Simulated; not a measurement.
**Energy of CuPd along a strain of the cell**

System: CuPd (2 atoms in the cell).
Method: DFT PBEsol, scalar-relativistic, plane waves, PAW, no spin polarisation.

The 7 runs differ only in the geometry, by a strain of the cell at fixed fractional positions. Against run 4, the strain is εxx = −0.97 η and εyy = η. The structure derives from an entry of the Crystallography Open Database.

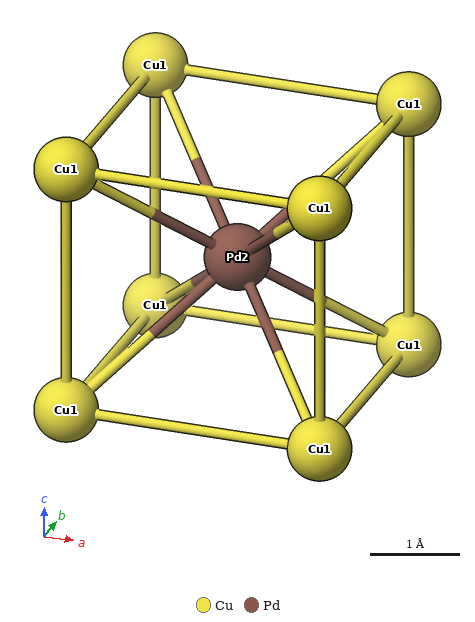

Figure 1. The structure of run 4 (ball-and-stick view of the cell of the calculation, seen at an oblique angle; atoms are numbered from 1 in the order of the input). An atom can appear more than once, as a periodic image.

## Input of run 4
```yaml
crystal:
  lattice:
    - [3.03282, 0.0, 0.0]
    - [0.0, 2.94318, 0.0]
    - [0.0, 0.0, 2.988]
  atoms:
    - { symbol: Cu, position: [0.0, 0.0, 0.0] }
    - { symbol: Pd, position: [0.5, 0.5, 0.5] }
basis:
  ecutwfc: 420
kpoints:
  mp_grid: { grid: [16, 16, 16] }
hamiltonian:
  xc: pbesol
scf:
  occupations: { method: gaussian, width: 0.15 }
output:
  forces: true
  stress: true
  eigenvalues: true
```

Command:
```bash
dft run input.yaml --threads 1 --pin off --max-ram 2560MiB --backend cpu --events-out ev --progress --plain --runs-dir out
```

Lattice vectors (Å) and fractional positions of run 4:
```
   3.032820    0.000000    0.000000
   0.000000    2.943180    0.000000
   0.000000    0.000000    2.988000
Cu  0.000000  0.000000  0.000000
Pd  0.500000  0.500000  0.500000
```

Run 5 differs from it as follows:
```diff
-    - [3.03282, 0.0, 0.0]
-    - [0.0, 2.94318, 0.0]
+    - [3.01041, 0.0, 0.0]
+    - [0.0, 2.96559, 0.0]
```

## Results, with one run withheld

```tsv
run	strain parameter η (%)	free energy per atom, from the lowest run given (meV)	pressure (GPa)
1	−3.0457	3.66	−4.04
2	−2.2843	2.41	−4.20
3	−0.7614	0.58	−4.44
4	0.0000	0.00	−4.52
5	0.7614	?	?
6	4.5685	1.39	−4.34
7	7.6142	6.85	−3.61
```

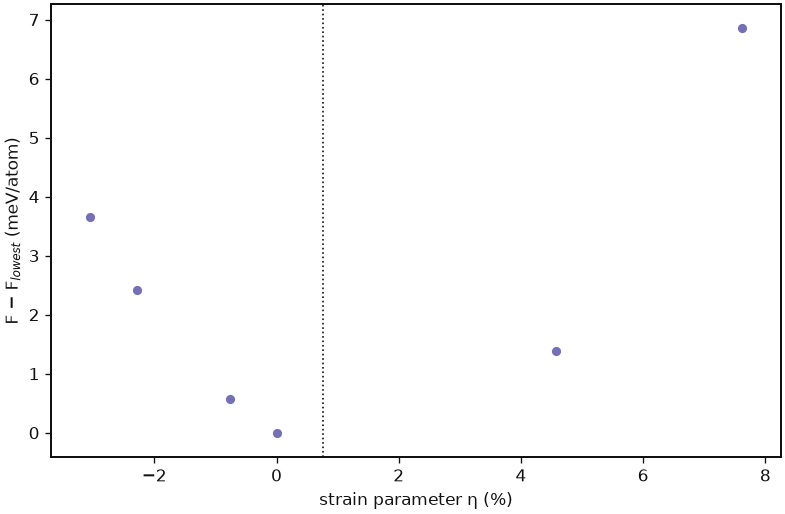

Figure 2. Free energy per atom of the runs given; the dotted line marks run 5.

What should run 5 give?

A cubic polynomial in the coordinate, fitted to the 6 runs given, misses them by at most 0.01 meV per atom. With x = η − 1.0152, it reads F = −0.39633 − 0.19647 x + 0.19721 x² − 0.0001551 x³ (meV per atom). At run 5 it gives −0.33 meV per atom, and the run itself gives −0.35. The fit has its minimum at η = 1.5136 %.

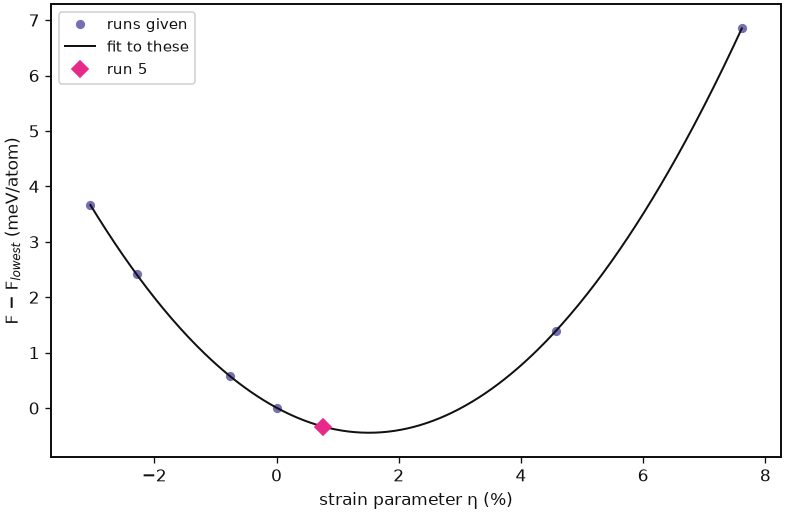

Figure 3. The fit and the withheld run.

## Output, shortened to warnings, some set-up lines, iterations and results (run 5)
```
Basis set: ecut = 420 eV, 499 PW (Γ), exchange–correlation on 48×40×40 points (8 copies of the dense FFT grid, shifted against one another)
Symmetry: 8 space group operations
k-points: 729 of 4096
Initial density: superposition of atomic densities (neutral atoms: chi_scale 0, normalization atom), corrected by the library's trained network
[...]
SCF iter   1: F=—  HF=-13495.643917 eV  |F-HF|=—  |Δ(HF+E_count)|=         —  Δρ=1.53e-2  dr2=3.68e-2  ethr=1.77e-3  ⟨swp⟩=5.0  Hψ=68057  notcnv=0
SCF iter   2: F=—  HF=-13495.636945 eV  |F-HF|=—  |Δ(HF+E_count)|=   6.97e-3  Δρ=4.87e-3  dr2=5.36e-3  ethr=9.95e-5  ⟨swp⟩=2.3  Hψ=31036  notcnv=0
SCF iter   3: F=—  HF=-13495.635790 eV  |F-HF|=—  |Δ(HF+E_count)|=   1.15e-3  Δρ=9.97e-4  dr2=1.23e-4  ethr=1.45e-5  ⟨swp⟩=2.4  Hψ=25420  notcnv=0  defer=1
SCF iter   4: F=—  HF=-13495.635760 eV  |F-HF|=—  |Δ(HF+E_count)|=   3.06e-5  Δρ=2.03e-4  dr2=9.60e-6  ethr=3.33e-7  ⟨swp⟩=1.5  Hψ=19282  notcnv=0  defer=1
SCF iter   5: F=—  HF=-13495.635727 eV  |F-HF|=—  |Δ(HF+E_count)|=   3.23e-5  Δρ=2.70e-5  dr2=1.27e-7  ethr=2.59e-8  ⟨swp⟩=2.2  Hψ=22836  notcnv=0  defer=1
SCF iter   6: F=-13495.635727 eV  HF=-13495.635727 eV  |F-HF|=5.20e-10  |Δ(HF+E_count)|=   2.46e-8  Δρ=1.81e-6  dr2=5.57e-10  ethr=2.70e-10  ⟨swp⟩=5.5  Hψ=62647  notcnv=0
SCF 1 converged in 6 iterations: F = -13495.635727 eV  dr2 = 5.57e-10
SCF converged after 6 iterations
Free energy (F): -13495.635727 eV
Harris-Foulkes:  -13495.635727 eV  (|F-HF|=5.20e-10)
Internal energy: -13495.619619 eV  (E = F + TS)
E sigma→0 (E₀):  -13495.627673 eV
Entropy (-TS):   -0.016108 eV (-8.054 meV/atom)
Fermi energy:    17.798874 eV
--- Per-component energies (eV) ---
  E_band       = -490.697981
  E_kinetic    = 814.009972
  E_local      = -5888.013269  (includes V_loc(G=0)·N_el)
  E_nonlocal   = 612.720554
  E_hartree    = 2539.325618
  E_xc         = -256.466315
  E_vxc        = -326.243432  (∫ρ·V_xc dr)
  E_paw        = -5312.764286  (= ΣΔE_a)
  E_vpaw       = -781.823884  (= ΣTr[D̂ρ^β])
  E_aug_tail   = 0.000397  (compensation charges beyond the density's cutoff)
  E_ewald      = -6004.941017
  E_core_change = 0.508726  (= ΣΔE_core)
  E_smearing   = -0.016108  (= −TS)
  E_closure    = -0.000000  (closes the sum)
  Σ components = -13495.635727   (vs F -13495.635727, Δ=0.00e0)
--- Forces (eV/Å), atoms counted from 1 ---
  atom   1  Cu    -0.00000000     0.00000000     0.00000000
  atom   2  Pd     0.00000000     0.00000000     0.00000000
  max |Σ_I F_I| component: 7.89e-31 eV/Å
--- Stress (GPa, compression-positive) ---
       -4.780432       0.000000       0.000000
        0.000000      -4.333279       0.000000
        0.000000       0.000000      -4.582066
  P = ⅓ Tr σ = -4.5653 GPa (-45.653 kbar)
```

Run times: 7 timed runs behind this (PBEsol single point; inputs of 2 atoms) took 16 to 17 s of wall time each (median 16 s), on one thread of Arm Neoverse V2. The hosts were shared, so the times are rough. The program was a development build.
